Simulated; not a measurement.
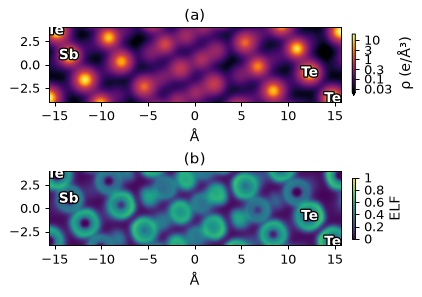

Figure. Sb₂Te₃. (a) valence pseudo-density; (b) ELF on the (111) plane of the conventional cell.

Space group R-3m; not relaxed (largest force 0.3 eV/Å).

Computed with an electronic-structure code, the program Kohn-Sham DFT of a periodic cell, PBEsol with D4, built-in PAW.

The density is the valence pseudo-density of a PAW calculation; it isn't the true density close to the nuclei.

Input

```
crystal:
  lattice:
    - [2.117690844, 1.2226493788, 10.0845259111]
    - [-2.117690844, 1.2226493788, 10.0845259111]
    - [0.0, -2.4452987577, 10.0845259111]
  atoms:
    - { symbol: Te, position: [0.0, 0.0, 0.0] }
    - { symbol: Te, position: [0.2128, 0.2128, 0.2128] }
    - { symbol: Te, position: [0.7872, 0.7872, 0.7872] }
    - { symbol: Sb, position: [0.6012, 0.6012, 0.6012] }
    - { symbol: Sb, position: [0.3988, 0.3988, 0.3988] }
hamiltonian:
  xc: pbesol
  pseudopotentials: { kind: paw }
  dispersion: d4
kpoints:
  mp_grid: { grid: [7, 7, 7] }
scf:
  occupations: { method: fermi_dirac, width: 0.05 }
output:
  forces: true
  stress: true
  eigenvalues: true
  write_density: true
  write_potential: true
  elf: true
  volumetric_format: npy
```

Launched as:

```sh
dft run input.yaml --threads 2 --pin off --max-ram 5120MiB --backend cpu --events-out ev --progress --plain --runs-dir out
```

Below, planes, directions and counts refer to the conventional cell (a = 4.24 Å, b = 4.24 Å, c = 30.25 Å, α = 90.00°, β = 90.00°, γ = 120.00°).

> Read the bonding off the picture.

The plane passes through Te and Sb nuclei.
Atoms just off the plane (Te, 0.3 Å away and Sb, 0.3 Å away) can leave unmarked features too.
Sb–Te (2.96 Å): ρ at the midpoint is about 0.33 e/Å³; the ELF peaks at about 0.65 in the valence shell of Te, 1.3 Å from its nucleus, and is about 0.60 at the midpoint.
Between the atoms the lowest density in this plane is 0.01 e/Å³.

The PBEsol+D4 single point behind this (5 atoms in its input) took 12 s on 2 threads of Arm Neoverse V2, with a peak memory of 0.54 GiB. The host was shared with other jobs. The program was a development build.
